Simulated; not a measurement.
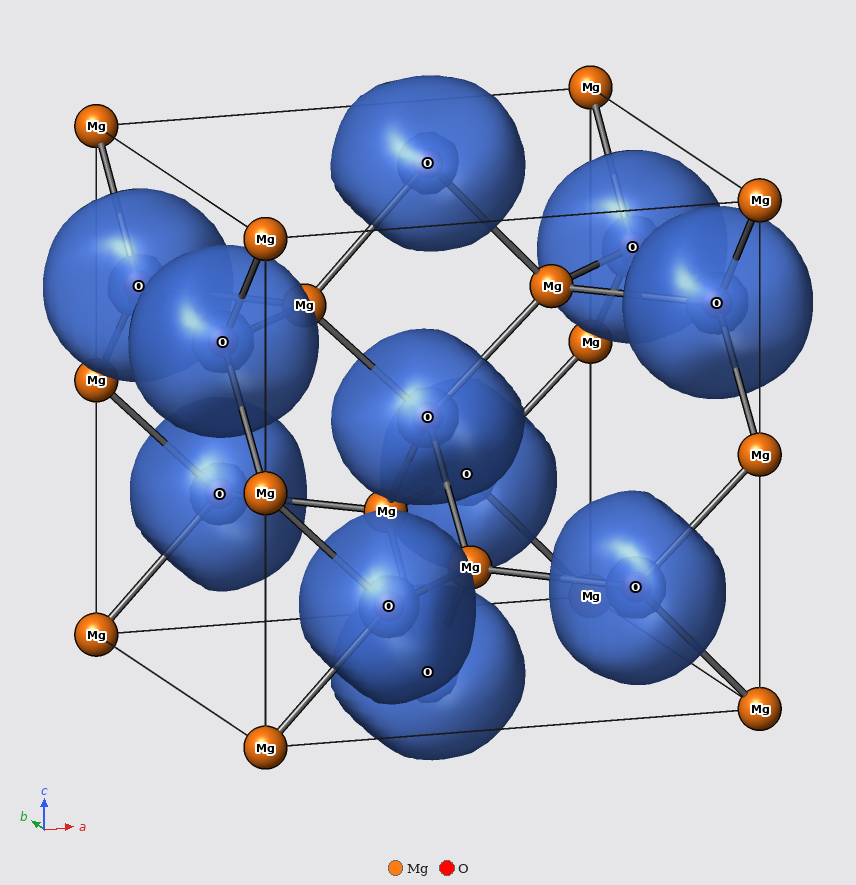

Figure. MgO. Isosurface of the electron localisation function at 0.65 (blue), seen slightly off an axis. Core shells and regions of very low density are left out. Sticks mark near contacts.

Space group P-4m2; a point of a scan over the structure, not its minimum; a cell that goes back to a database of computed crystals (as listed there, or changed since), not necessarily the ambient phase; not relaxed (largest force 0.7 eV/Å); PAW files of the earlier set (soft_1).

The calculation used DFT PBE, scalar-relativistic, plane waves, PAW.

In a PAW calculation such maps are meaningful between the atoms, not at the nuclei.

What do the ELF domains correspond to?

The ELF exceeds this value in six regions wrapped around O (the valence shell of each), counted in one cell of 12 atoms. Regions shared between cells count once. Along the contacts the grid gives the following. Mg–O (1.95 Å): the ELF peaks at about 0.85 in the valence shell of O, 0.7 Å from its nucleus, and is about 0.35 at the midpoint: an ionic contact with no shared pair. Mg–O (1.99 Å): the ELF peaks at about 0.85 in the valence shell of O, 0.6 Å from its nucleus, and is about 0.35 at the midpoint; an ionic contact with no shared pair.

Run time: the PBE single point behind this (12 atoms in its input) needed 9.6 s of wall time on 4 threads of Arm Neoverse V1, with a peak memory of 0.67 GiB. Launch command: `dft run input.yaml --threads 4 --pin off --max-ram 8192MiB --backend cpu --events-out ev --progress --plain --runs-dir out`. The host was shared, and the program was a development build.
